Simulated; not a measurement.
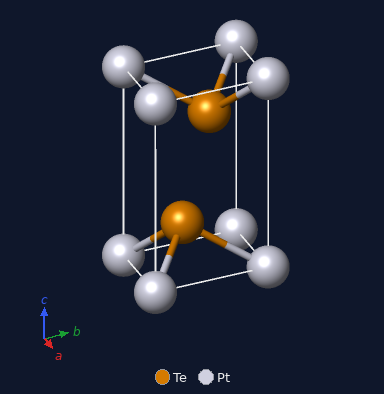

Structure drawing (ball-and-stick), viewed slightly off an axis. The edges of the conventional unit cell are marked.

Bond cut-offs: Pt–Te up to 3.39 Å (cut-off distances).

> Work out the formula from the picture.

Te2Pt. The cell holds 2 Te, 1 Pt, counting shared atoms by their share.

> Which of the Bravais lattices applies?

Primitive hexagonal lattice; the crystal system is trigonal.

> What is the Hermann-Mauguin symbol of the space group?

P-3m1 (No. 164), with Te on 2d and Pt on 1a.

Starting structure: a structure as deposited in the Crystallography Open Database, with elements exchanged, so it need not be a known form of the compound. The geometry comes from a coarse first relaxation with DFT PBEsol, scalar-relativistic, plane waves, PAW.

The PBEsol cell relaxation behind this (3 atoms in its input) took 38 s of wall time on one thread of Arm Neoverse V1, with a peak memory of 0.4 GiB. The host was shared with other jobs. The program was a development build.
